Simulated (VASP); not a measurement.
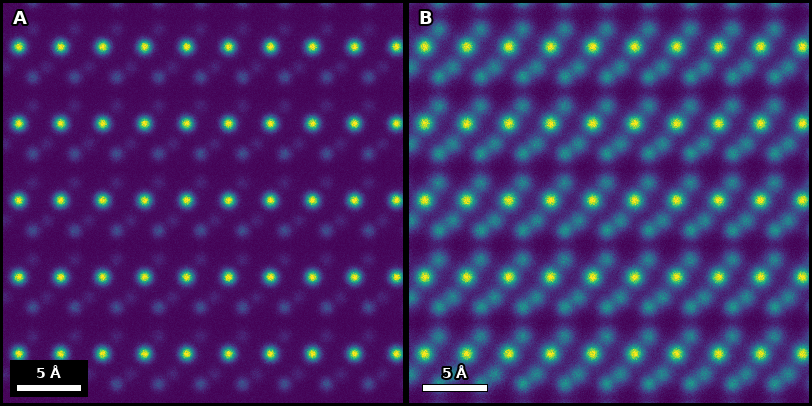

Two simulated images of the same area of LuCuS2 (P3m1, No. 156) along [100], with a probe of 0.85 Å. One is incoherent Z contrast (Z^1.7 per atom), the other the projected potential of neutral atoms blurred by the probe (iDPC-like, thin sample). Brightness is counted from the darkest point of the image. Shot noise was added. Structure used: a cell listed in the Materials Project, as set up for an electronic-structure calculation.

### Which panel is which, and how can one tell?

A is the Z-contrast image and B the potential image. The columns of 1 S per repeat reach about 8 % of the brightest peak (1 Lu) in A but about 44 % in B, mainly since the potential grows much more slowly with atomic number.

Run time: the PBE single point behind this (4 atoms in its input) took 2.5 min of wall time on one MPI rank of Intel Xeon Platinum 8375C (Ice Lake). The command was `mpirun -np 1 vasp_std > vasp.out`. The host was shared, so the time is rough.
